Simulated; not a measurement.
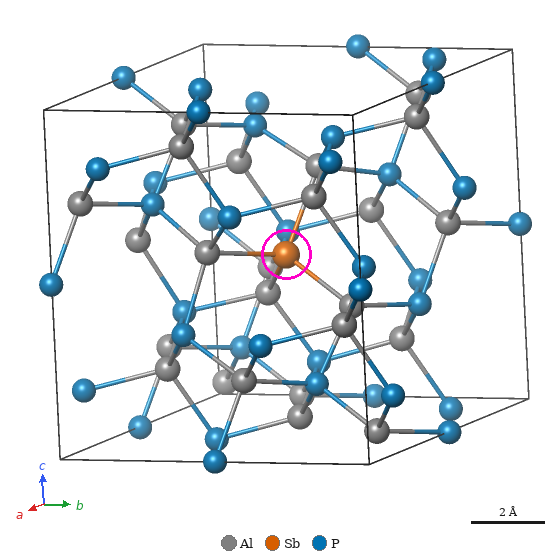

Shown here is a ball-and-stick view of the crystal, taken from a general direction. One supercell is framed, with atoms on its boundary repeated. The host is AlP, in a cell of 48 sites, and the cell carries a charge of +1. A ring marks the defect's site.

Q: What imperfection does the supercell contain?

A: Antimony on a phosphorus site (a substitutional impurity). It is bonded to four Al in a tetrahedral arrangement at about 2.6 Å.

The numbers come from DFT PBE, scalar-relativistic, plane waves, PAW, using a basis cut at 420 eV, a 2×2×2 grid in reciprocal space, Gaussian smearing of 0.01 eV, collinear spins.

Q: Is a magnetic moment found?

A: No net moment in this solution.

The atoms were relaxed in the host's cell with the program, DFT PBE, scalar-relativistic, plane waves, PAW.

Cost: the PBE relaxation behind this (48 atoms in its input) took 52 s (wall time) on 4 threads of Intel Xeon 6975P-C (Granite Rapids), with a peak memory of 3 GiB. The machine was shared, and the program was a development build.
